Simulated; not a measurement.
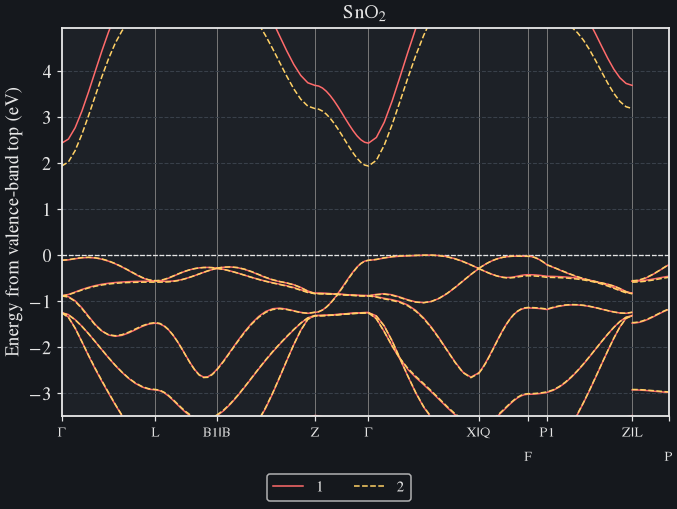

Band structures of SnO₂, space group R-3m, 3 atoms in the primitive cell (a = 3.234 Å, c = 14.402 Å (hexagonal axes)), by two methods on the same cell. Each is counted from its own valence-band top.

Which curve is which? The methods: PBE, r2SCAN.

1 is r2SCAN; 2 is PBE. r2SCAN gives a gap of 2.43 eV along the path and PBE gives a gap of 1.94 eV along the path.

Settings. r2SCAN: built-in PAW, no spin polarisation, no spin-orbit coupling, 10×10×10 k mesh, 500 eV cutoff, Fermi-Dirac smearing of 0.05 eV. PBE: built-in PAW, no spin polarisation, no spin-orbit coupling, 10×10×10 k mesh, 420 eV cutoff, Fermi-Dirac smearing of 0.05 eV.

In reduced coordinates of the cell that was run, L is (0.5, 0, 0), B1 is (0.5, 0.192, −0.192), B is (0.808, 0.5, 0.192), Z is (0.5, 0.5, 0.5), X is (0.346, 0, −0.346), Q is (0.654, 0.346, 0), F is (0.5, 0.5, 0), P1 is (0.654, 0.654, 0.192) and P is (0.808, 0.346, 0.346). Bands are joined in order of energy. The cell is at −1 GPa in PBE and −7 GPa in r2SCAN. LDA, GGA and most meta-GGA functionals understate gaps. The usual form of SnO2 is rutile. r2SCAN: the PAW data sets were made with another functional.

Wall times with 3 atoms in the input: PBE band structure, 4.5 s on 2 threads of Arm Neoverse V1; r2SCAN band structure, 8.2 s on 2 threads of Arm Neoverse V2. The times give a sense of scale, and aren't a controlled comparison. The hosts were shared with other jobs. The program was a development build.
